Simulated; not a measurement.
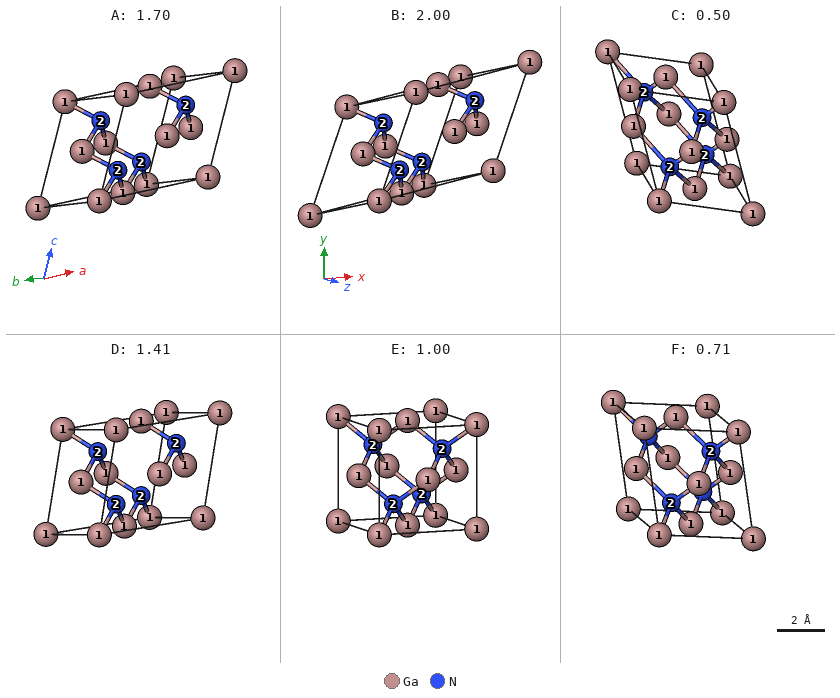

Energy scan for crystalline GaN (F-43m), in which the ratio of the cell's length along [111] to its lengths across, counted as 1 for the reference, is changed at fixed volume (a trigonal path), with the atoms kept at their fractional coordinates. x, y and z are the Cartesian axes of the input. Style: ball-and-stick. Shown: the conventional cell (4 times the calculation's cell), slightly off an axis. Lengths and directions refer to the drawn axes.

Method: DFT PBE, scalar-relativistic, plane waves, PAW. Set-up: plane-wave cutoff 420 eV; k-point mesh 12 × 12 × 12; occupations gaussian; smearing width 0.05 eV; no spin polarisation. Energies (free energies at the smearing named) are counted from the relaxed crystal.

**Order these geometries by energy, lowest first.**

Lowest first: E (the relative ratio 1.00, 0 meV/atom), D (the relative ratio 1.41, 828 meV/atom), F (the relative ratio 0.71, 1284 meV/atom), A (the relative ratio 1.70, 1668 meV/atom), B (the relative ratio 2.00, 2397 meV/atom), C (the relative ratio 0.50, 6981 meV/atom). Over the whole scan: the lowest computed point lies at the relative ratio 1.00 (0 meV/atom). At the ends of the scan the energy is 6981 meV/atom (0.50) and 2397 meV/atom (2.00). The distortion takes the space group from F-43m to R3m. At the relative ratio 2.00 the cell of the drawing goes a 4.548 → 5.105 Å, b 4.548 → 5.105 Å, c 4.548 → 5.105 Å, α 90.0° → 120.0°, β 90.0° → 60.0°, γ 90.0° → 120.0°. The band gap on the mesh, 1.54 eV in the reference, closes at 0.50, 0.60, 1.41, 1.70, 2.00.

Cost: 11 of the runs behind this (PBE single point; inputs of 2 atoms) took 1.1 to 3.1 s of wall time each (median 2.9 s), on one thread of Intel Xeon 6975P-C (Granite Rapids). Launch command: `dft run input.yaml --threads 1 --pin off --max-ram 2560MiB --backend cpu --events-out ev --progress --plain --runs-dir out`. The hosts were shared with other jobs. The program was a development build.
